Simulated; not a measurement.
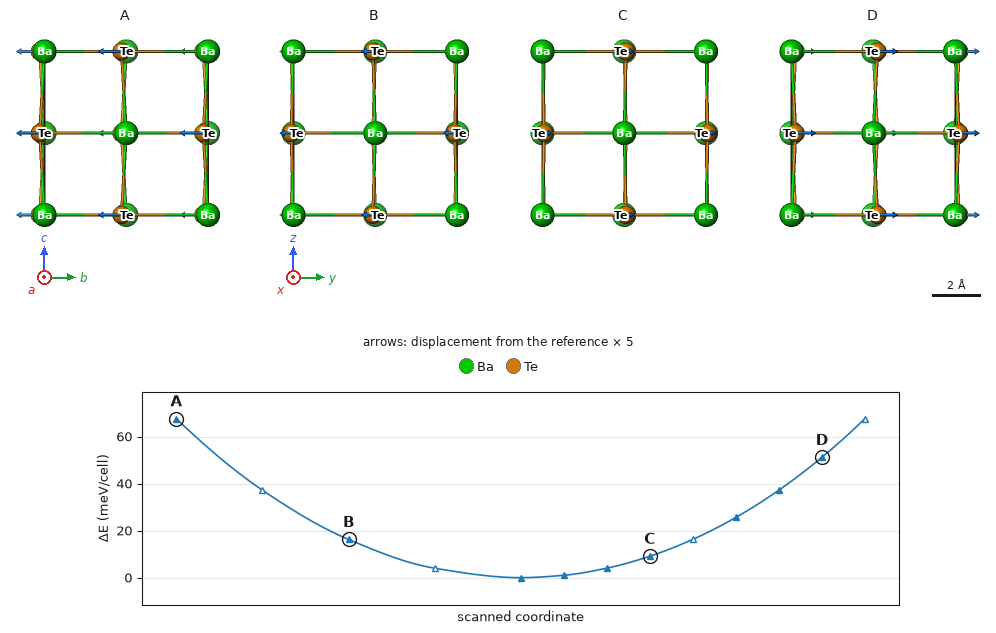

Frames of a one-coordinate scan of a crystal of BaTe (Fm-3m). Hollow markers are points alike by symmetry, not computed again. Style: ball-and-stick. Shown: the conventional cell (4 times the calculation's cell), along the a axis. Blue arrows: displacements from the reference. Lengths and directions refer to the drawn axes.

All numbers below come from DFT r2SCAN, scalar-relativistic, plane waves, PAW. Settings: plane-wave cutoff 500 eV; k-point mesh 8 × 8 × 8; occupations gaussian; smearing width 0.05 eV; no spin polarisation. Energies (free energies at the smearing named) are counted from the cell as listed in its source, which wasn't relaxed.

**Which coordinate changes from frame to frame?**

The whole Te sublattice is shifted rigidly, along Cartesian [0 1 0], all else fixed. In the frames the displacement is −0.20 Å (A), −0.10 Å (B), 0.075 Å (C), 0.175 Å (D). Of the computed points the lowest is at the displacement 0.00 Å, 0.0 meV/cell. At the ends of the scan the energy is 67.5 meV/cell (−0.20 Å) and 67.5 meV/cell (0.20 Å). A fit over the points gives a curvature at zero of about 3.2 eV/Å² per cell. The well is symmetric. At the highest point the shortest interatomic distance is 3.21 Å, against 3.41 Å in the reference. The distortion takes the space group from Fm-3m to I4mm.

Timing: 8 of the runs behind this (r2SCAN single point; inputs of 2 atoms) needed 1.9 to 5.8 s of wall time each (median 5.5 s), on one thread (processor not recorded). The program was a development build.
